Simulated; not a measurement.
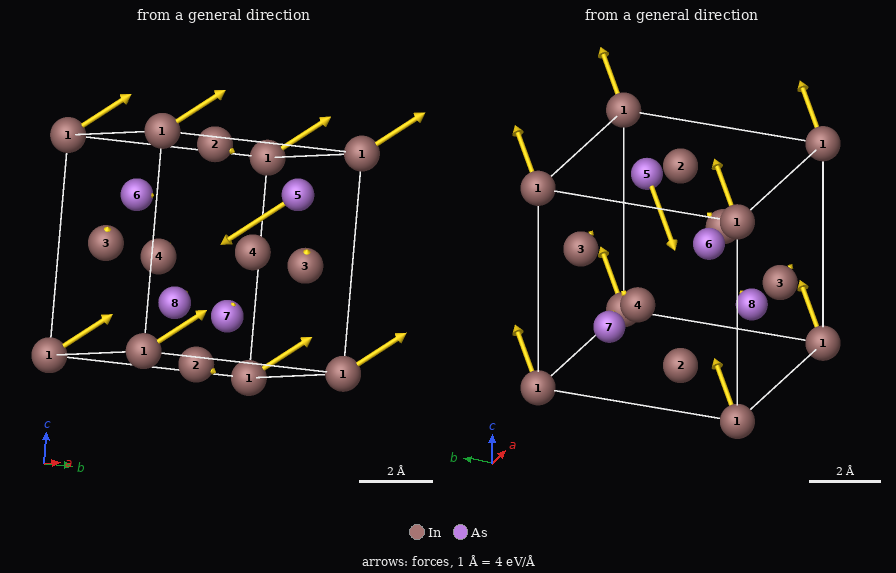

View from two general directions, drawn as a spheres-only model. Lines trace the edges of the simulation cell. The arrows are the computed forces on the atoms.

System: InAs. All computed values are from DFT r2SCAN, scalar-relativistic, plane waves, PAW. Settings: a plane-wave cutoff of 500 eV, 6×6×6 k-mesh, Gaussian smearing of 0.03 eV, no spin polarisation.

Question: Are the forces small enough to call this converged?

Answer: No. The atoms still feel forces of up to about 8.8 eV/Å, far above a usual threshold of 0.01 to 0.03 eV/Å.

Question: Where does the largest force act?

Answer: As5, about 8.8 eV/Å.

Starting structure: a structure as deposited in the Crystallography Open Database. The cell was then strained or its atoms displaced on purpose. A calculation with the program used it as input.

The r2SCAN single point behind this (8 atoms in its input) needed 2.5 min of wall time on one thread of Intel Xeon at 2.5 GHz (Skylake/Cascade Lake), with a peak memory of 0.99 GiB. The host was shared, so the time is rough. The program was a development build.
